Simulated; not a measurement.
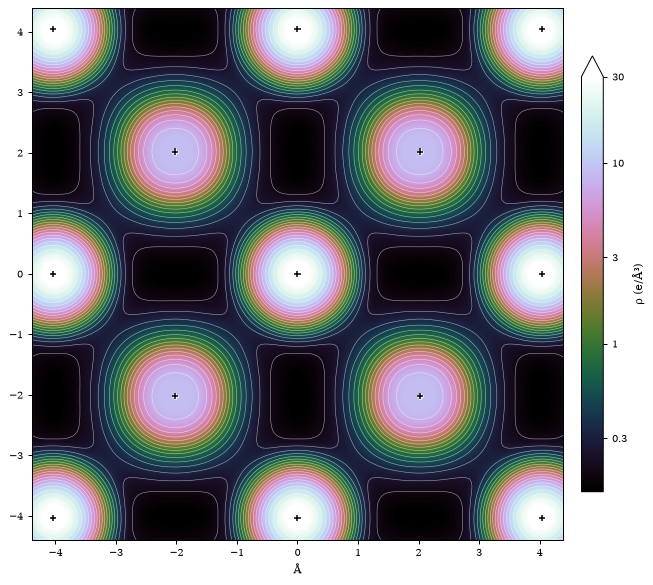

The valence charge density (pseudo) on a plane through atoms (crosses mark nuclei in the plane).

The calculation used DFT PBEsol, scalar-relativistic, plane waves, PAW.

Candidates:
A. HfIr₃, a = 4.04 Å, b = 4.04 Å, c = 4.04 Å, α = 90.00°, β = 90.00°, γ = 90.00°. Space group Pm-3m; changed on purpose from its base cell (equal strain along all axes, cell held, atoms relaxed: +3.0 %); computed pressure about −22 GPa in this cell; computed without spin polarisation.
B. TiFe, a = 2.92 Å, b = 2.92 Å, c = 2.92 Å, α = 90.00°, β = 90.00°, γ = 90.00°. Space group Pm-3m; the program warned that a starting moment wasn't kept; spin-polarised, but the moments vanished.
C. Sr₂CuO₃, a = 3.44 Å, b = 3.88 Å, c = 12.39 Å, α = 90.00°, β = 90.00°, γ = 90.00°. Space group Immm; changed on purpose from its base cell (volume × 0.97, shape and atoms relaxed); computed pressure about 3 GPa in this cell; computed without spin polarisation.

Q: Which system is this?

A: Candidate A: HfIr₃ on the (010) plane of the conventional cell, which holds Hf and Ir. Hf–Ir (2.86 Å): ρ at the midpoint is about 0.32 e/Å³.

Cost: 3 timed runs behind this (inputs of 2 to 6 atoms) took 14 to 65 s of wall time each, on 1 to 2 threads of AMD EPYC 9R45 (Zen 5) or Intel Xeon Platinum 8488C (Sapphire Rapids). The hosts were shared with other jobs. The program was a development build.
